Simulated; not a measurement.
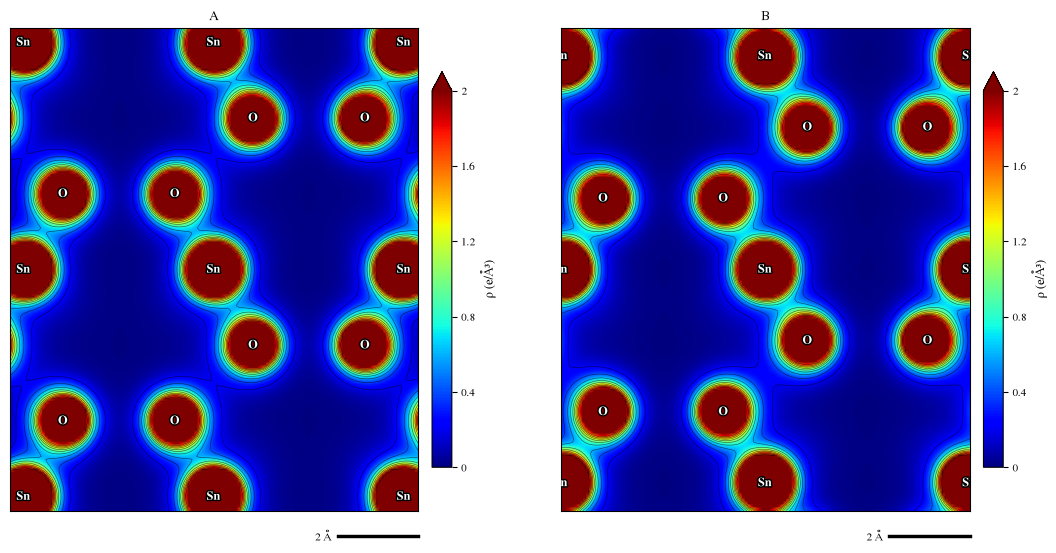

SnO₂. The valence pseudo-density of two cells that differ in size and shape, on the (110) plane of each (indices in the axes of the calculation cell), at one length scale and on one colour scale: A has 14.6 Å³ an atom and B 13.9.

Theory: DFT LDA+D3(BJ), scalar-relativistic, plane waves, PAW.

The density is the valence pseudo-density of a PAW calculation; it isn't the true density close to the nuclei.

The larger cell:

```xyz
6
Lattice="3.2677 0.0000 0.0000 -1.6339 2.8299 0.0000 0.0000 0.0000 9.4754" Properties=species:S:1:pos:R:3 pbc="T T T"
Sn    0.0000    0.0000    4.7377
Sn    0.0000    0.0000    0.0000
O     1.6339    0.9433    3.7626
O     1.6339    0.9433    0.9751
O     0.0000    1.8866    5.7128
O     0.0000    1.8866    8.5003
```

The smaller cell: a = 3.072 Å, b = 3.072 Å, c = 10.180 Å, α = 90.00°, β = 90.00°, γ = 120.00°.

Question: What does the compression do to the bonding and the properties?

Answer: From the larger cell to the smaller, the shortest Sn–O contact goes from 2.12 to 2.06 Å, and the density at its midpoint from 0.61 to 0.69 e/Å³; the pressure goes from −10 to 5 GPa; the Kohn–Sham gap goes from 1.2 eV to 2.6 eV.

Cost: of two timed runs behind this (LDA+D3(BJ) single point; inputs of 6 atoms), the shorter took 26 s of wall time and the longer 29 s, on one thread of Arm Neoverse N1. Launch command: `dft run input.yaml --threads 1 --pin off --max-ram 2048MiB --backend cpu --events-out ev --progress --plain --runs-dir out`. The hosts were shared with other jobs. The program was a development build.
